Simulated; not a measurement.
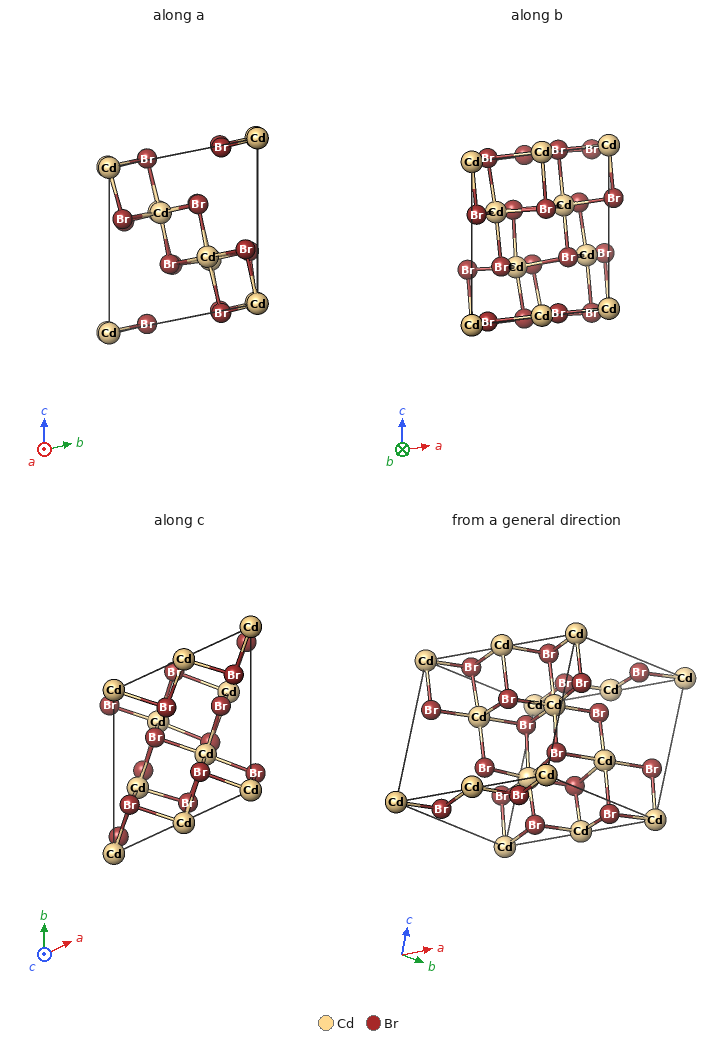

Drawn in the ball-and-stick manner and seen along the a axis, along the b axis, along the c axis and from a general direction. The unit cell is drawn as a box.

Bonds are drawn for Br–Cd up to 3.43 Å (cut-off distances).

The composition is CdBr₂.

What is the coordination of Br?

Each Br has three Cd in a trigonal pyramidal arrangement.

What lies around Cd?

Each Cd has six Br in a distorted octahedral arrangement.

How far does the bonding extend?

The bonds build CdBr2 layers parallel to (011).

If the small displacements are ignored, what structure is it?

It is a distorted form of a rhombohedral (trigonal R) structure, space group R-3m (No. 166) within 0.45 Å: cadmium chloride (CdCl₂) type.

Its origin is a structure as deposited in the Crystallography Open Database. The cell was then strained or its atoms displaced on purpose. An electronic-structure calculation with the program was run on it.

At this level of theory the cell isn't at rest (force components up to 0.7 eV/Å), so its distances can differ from those at equilibrium, the more so the softer the solid.
